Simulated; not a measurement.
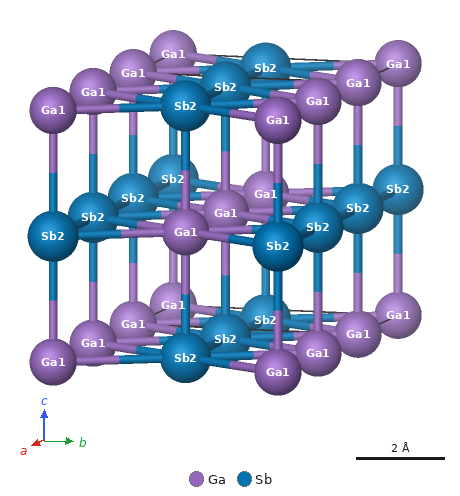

Reference structure: a symmetric starting cell of GaSb. A ball-and-stick model of the conventional cell (2 times the calculation's cell), repeated 3 × 1 × 1 with one cell outlined, seen slightly off an axis. Lengths and directions refer to the drawn axes.

Theory: DFT PBEsol, scalar-relativistic, plane waves, PAW. Settings: plane-wave cutoff 420 eV; k-point mesh 16 × 16 × 16; occupations gaussian; smearing width 0.1 eV; no spin polarisation.

Change: The cell is strained by +3.9 % along b, +1.9 % along c, −3.1 % along a (volume +2.6 %), the atoms keeping their fractional coordinates. No relaxation follows. The starting cell wasn't computed here and needn't be at equilibrium, so the pressure needn't be due to the change alone.

The input:
```yaml
crystal:
  lattice:
    - [-1.5075124789, 2.7792211169, 2.9477940838]
    - [1.5075124789, -2.7792211169, 2.9477940838]
    - [1.5075124789, 2.7792211169, -2.9477940838]
  atoms:
    - { symbol: Ga, position: [0.0, 0.0, 0.0] }
    - { symbol: Sb, position: [0.5, 0.5, 0.0] }
basis:
  ecutwfc: 420
kpoints:
  mp_grid: { grid: [16, 16, 16] }
hamiltonian:
  xc: pbesol
scf:
  occupations: { method: gaussian, width: 0.1 }
output:
  forces: true
  stress: true
  eigenvalues: true
```

### What is the effect?

Near-neighbour distances before and after: Sb–Sb 3.112 → 3.015 Å, Ga–Sb 3.095 → 3.162 Å, Ga–Sb 2.893 → 2.948 Å. The space group stays Immm (No. 71). The pressure is −3.7 GPa (not all of it need come from the change, since the unchanged cell can be under pressure at this level too). The principal stresses (compression positive) are −0.7 GPa along a, −4.9 GPa along b, −5.6 GPa along c. All forces vanish by symmetry.

Drawn alike, the variant:

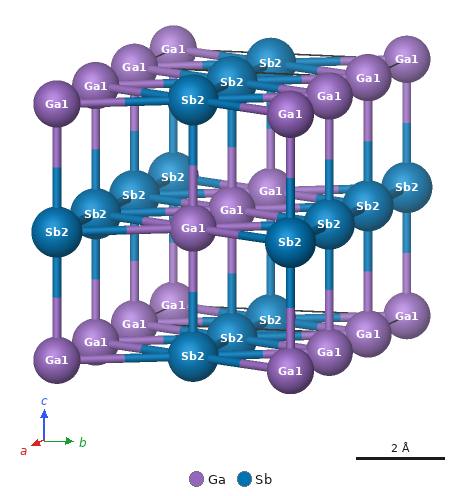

Run time: the PBEsol single point behind this (2 atoms in its input) took 25 s on one thread (processor not recorded). The program was a development build.
